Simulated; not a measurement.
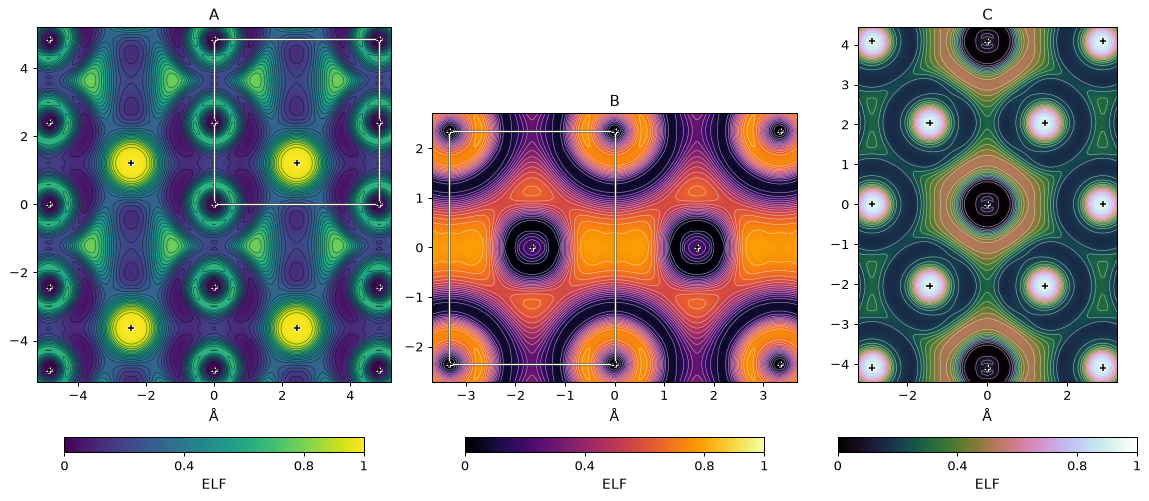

The electron localisation function of 3 systems, each on a plane through atoms (crosses mark nuclei in the plane).

These are results of DFT r2SCAN, scalar-relativistic, plane waves, PAW, not measurements.

System 1: Ti$_{3}$H, the (001) plane of the conventional cell. Space group Pm-3n; started from the A15_223 prototype, which need not be the ambient phase; computed without spin polarisation.

```
Ti H
1.0
     4.85643    0.00000    0.00000
     0.00000    4.85643    0.00000
     0.00000    0.00000    4.85643
Ti H
6 2
Direct
  0.00000 0.50000 0.25000
  0.00000 0.50000 0.75000
  0.25000 0.00000 0.50000
  0.75000 0.00000 0.50000
  0.50000 0.75000 0.00000
  0.50000 0.25000 0.00000
  0.00000 0.00000 0.00000
  0.50000 0.50000 0.50000
```

System 2: ScAl, the (11̄0) plane of the conventional cell. Space group Pm-3m; a cell that goes back to a database of computed crystals (as listed there, or changed since), not necessarily the ambient phase; computed pressure about 3 GPa in this cell.

System 3: AlCu$_{3}$, the (011) plane of the conventional cell. Space group Fm-3m; a cell that goes back to a database of computed crystals (as listed there, or changed since), not necessarily the ambient phase; computed without spin polarisation.

Q: Match each panel to its system.

A: Panel A is system 1, Ti$_{3}$H: the plane holds Ti and H. Ti–Ti (2.43 Å): the ELF is about 0.20 at the midpoint: no shared electron pair shows on this line. Panel B is system 2, ScAl: the plane holds Sc and Al. Sc–Al (2.89 Å): the ELF peaks at about 0.60 in the valence shell of Al, 1.1 Å from its nucleus, and is about 0.30 at the midpoint: no shared electron pair shows on this line. Panel C is system 3, AlCu$_{3}$: the plane holds Al and Cu. Al–Cu (2.50 Å): the ELF is about 0.40 at the midpoint.

Time and hardware: 3 timed runs behind this (inputs of 2 to 8 atoms) took 22 to 98 s of wall time each, on one thread of Arm Neoverse V2 or Intel Xeon Platinum 8259CL (Skylake/Cascade Lake). For example: r2SCAN cell relaxation (8 atoms), 92 s; r2SCAN single point (4 atoms), 98 s. Launch command: `dft run input.yaml --threads 1 --pin off --max-ram 2560MiB --backend cpu --events-out ev --progress --plain --runs-dir out`. This isn't a like-for-like benchmark. The hosts were shared, so the times are rough. The program was a development build.
